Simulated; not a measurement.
KCaCl3: several calculations on one system

Part 1: Relaxation

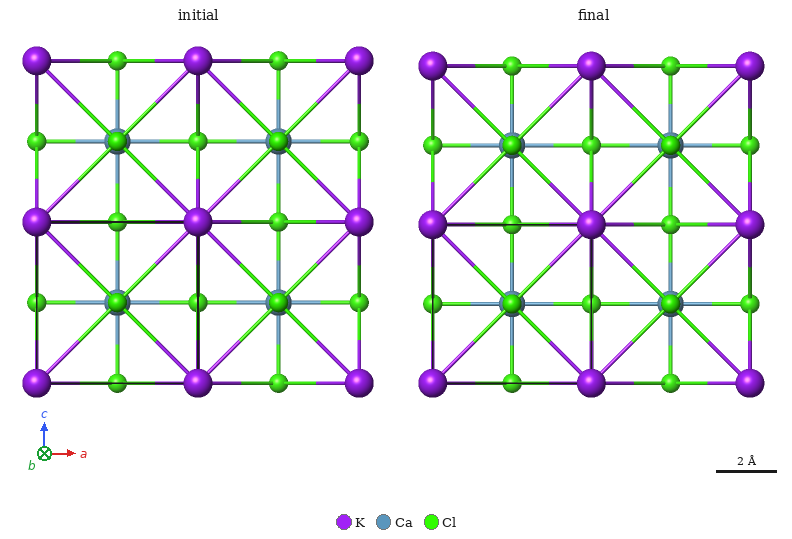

The structure of a crystal of KCaCl$_{3}$ (set up in Pm-3m) before (left) and after (right) a relaxation, at one scale.

The picture is a ball-and-stick view of the cell of the calculation, repeated 2 × 1 × 2 with one cell outlined, seen along the b axis.

Level of theory: DFT PBEsol, scalar-relativistic, plane waves, PAW. (plane-wave cutoff 420 eV; k-point mesh 4 × 4 × 4; occupations gaussian; smearing width 0.02 eV; no spin polarisation; cell and atoms relaxed; force threshold 0.005 eV/Å; at most 80 steps)

Summarise the run.

The energy falls by 5.8 meV per atom in 3 accepted moves (4 points after the start). All forces vanish by symmetry, so only the cell relaxes. The pressure goes from −1.17 to 0.00 GPa. The SCF was repeated once at an unchanged geometry on a basis and grid sized afresh for the cell, which shifted the energy by less than 0.05 meV per atom at most. The atoms keep their places relative to the cell (all moves are under 0.005 Å). The volume changes by −4.8 %, with a = b = c 5.394 → 5.306 Å (−1.6 %). Near-neighbour distances that change, for instance: Cl–K 3.814 → 3.752 Å, Ca–Cl 2.697 → 2.653 Å. The space group stays Pm-3m (No. 221).

Part 2: Scan

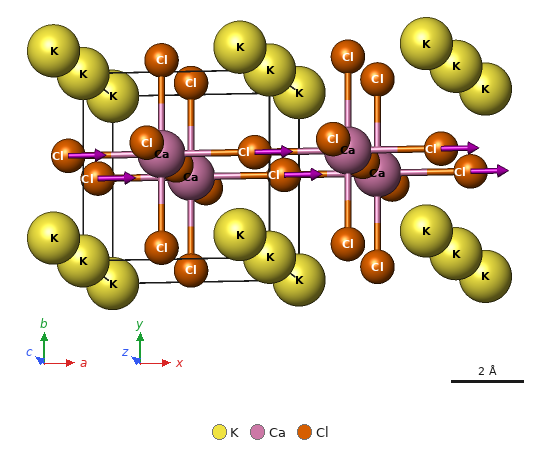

Energy scan for crystalline KCaCl3 (Pm-3m), in which Cl3 (one in each cell of 5 atoms) is moved along Cartesian [1 0 0], all else fixed. The picture shows the reference cell. The purple arrows give the direction of positive displacement. A ball-and-stick model of the cell of the calculation, repeated 2 × 1 × 2 with one cell outlined, seen along the c axis, with a slight tilt.

All numbers below come from DFT PBEsol, scalar-relativistic, plane waves, PAW. (plane-wave cutoff 420 eV; k-point mesh 4 × 4 × 4; occupations gaussian; smearing width 0.05 eV; no spin polarisation). Energies (free energies at the smearing named) are counted from the relaxed crystal.

```
K Ca Cl
1.0
     5.30577    0.00000    0.00000
     0.00000    5.30577    0.00000
     0.00000    0.00000    5.30577
K Ca Cl
1 1 3
Cartesian
  0.0000 0.0000 0.0000
  2.6529 2.6529 2.6529
  0.0000 2.6529 2.6529
  2.6529 0.0000 2.6529
  2.6529 2.6529 5.3058
```

Question: What energies does the calculation give (the displacement: −0.200, −0.150, −0.100, −0.050, 0.000, 0.025, 0.050, 0.075, 0.100, 0.125, 0.150, 0.175, 0.200 Å)?

Answer:
```
displacement (Å)  ΔE (meV/cell)
          −0.200          141.2
          −0.150           77.6
          −0.100           33.9
          −0.050            8.4
           0.000            0.0
           0.025            2.1
           0.050            8.4
           0.075           18.9
           0.100           33.9
           0.125           53.4
           0.150           77.6
           0.175          106.7
           0.200          141.2
```

Points that are alike by symmetry were computed once.

Of the computed points the lowest is at the displacement 0.00 Å, 0.0 meV/cell. A fit over the points gives a curvature at zero of about 6.7 eV/Å². The well is symmetric. At the highest point the shortest interatomic distance is 2.45 Å, against 2.65 Å in the reference. The distortion takes the space group from Pm-3m to P4mm.

Part 3: Scan

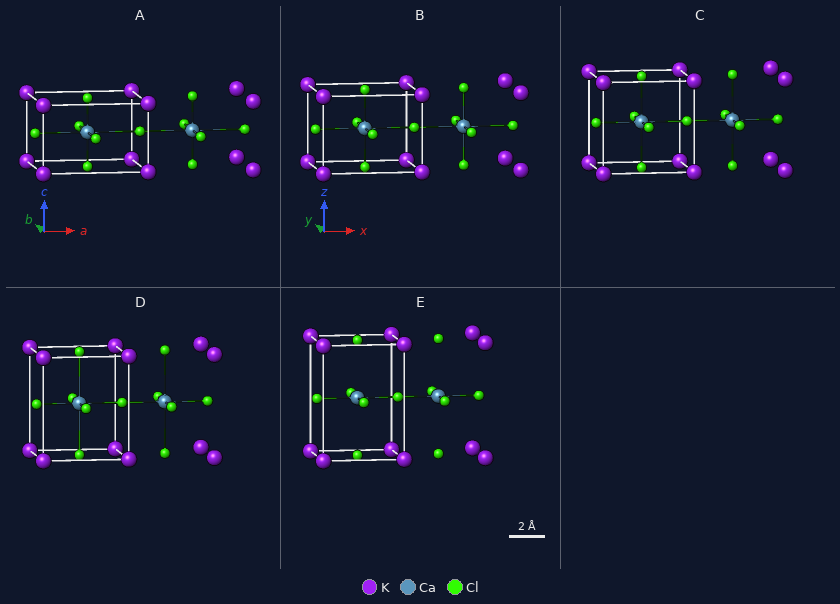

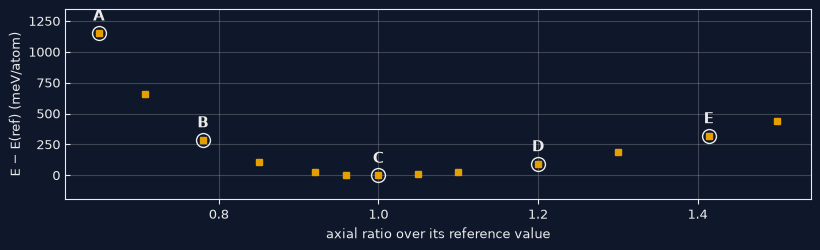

A scan of solid KCaCl3 (Pm-3m): the ratio of the cell's length along z to its lengths across, counted as 1 for the reference, is changed at fixed volume (a tetragonal or Bain path), with the atoms kept at their fractional coordinates. x, y and z are the Cartesian axes of the input. The lettered frames are marked on the plot. A ball-and-stick model of the cell of the calculation, repeated 2 × 1 × 1 with one cell outlined, seen along the b axis, with a slight tilt.

Computed with DFT PBEsol, scalar-relativistic, plane waves, PAW. Set-up: plane-wave cutoff 420 eV; k-point mesh 6 × 6 × 6; occupations gaussian; smearing width 0.05 eV; no spin polarisation. Energies (free energies at the smearing named) are counted from the relaxed crystal.

> What does the scan show?

The lowest computed point lies at the relative ratio 1.00 (0 meV/atom). At the ends of the scan the energy is 1153 meV/atom (0.65) and 439 meV/atom (1.50). The distortion takes the space group from Pm-3m to P4/mmm. At the relative ratio 1.50 the cell of the drawing goes a 5.306 → 4.635 Å, b 5.306 → 4.635 Å, c 5.306 → 6.953 Å.

The computed points:

```
axial ratio over its reference value  E − E(ref) (meV/atom)
                               0.650                   1153
                               0.707                    655
                               0.780                    288
                               0.850                    108
                               0.920                     25
                               0.960                      6
                               1.000                      0
                               1.050                      7
                               1.100                     27
                               1.200                     94
                               1.300                    187
                               1.414                    321
                               1.500                    439
```

Wall times with 5 atoms in the input, where recorded: PBEsol single point (22 runs), 14 to 39 s each; PBEsol cell relaxation, 66 s. They ran on one thread of Intel Xeon at 2.5 GHz (Skylake/Cascade Lake). Launch command: `dft run input.yaml --threads 1 --pin off --max-ram 2560MiB --backend cpu --events-out ev --progress --plain --runs-dir out`. Each time covers all that its run computed. The hosts were shared, and the program was a development build.
